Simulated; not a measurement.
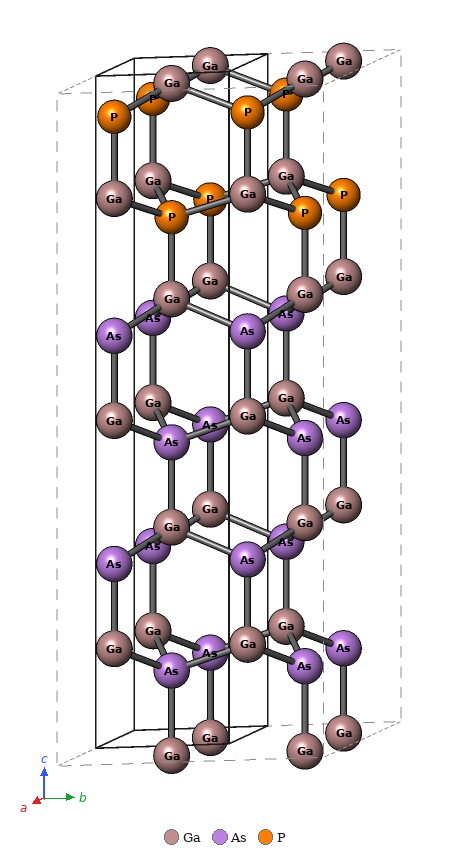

A ball-and-stick rendering, viewed slightly off an axis. The picture spans 2×2×1 cells, one conventional unit cell being drawn with solid lines. Cell: a = 3.993 Å, b = 3.993 Å, c = 19.751 Å, α = 90.00°, β = 90.00°, γ = 120.00°.

- Its composition is Ga3As2P.
- Space group P3m1 (No. 156), lattice primitive hexagonal.
- Cell content 6 Ga, 4 As, 2 P; Z = 2.
- Each As atom has four Ga in a tetrahedral arrangement at about 2.5 Å around it. P is coordinated by four Ga in a tetrahedral arrangement at about 2.4 Å.
- The numbers of neighbours within bonding distance are Ga 4.
- The bonds build a three-dimensional framework.

Origin of the cell: a structure based on an entry of the Materials Project. Atoms and cell were optimised with the program, DFT PBE, scalar-relativistic, plane waves, PAW.

Run time: the PBE cell relaxation behind this (12 atoms in its input) took 4.5 min on 2 threads of Arm Neoverse V2, with a peak memory of 1.1 GiB. The host was shared with other jobs. The program was a development build.
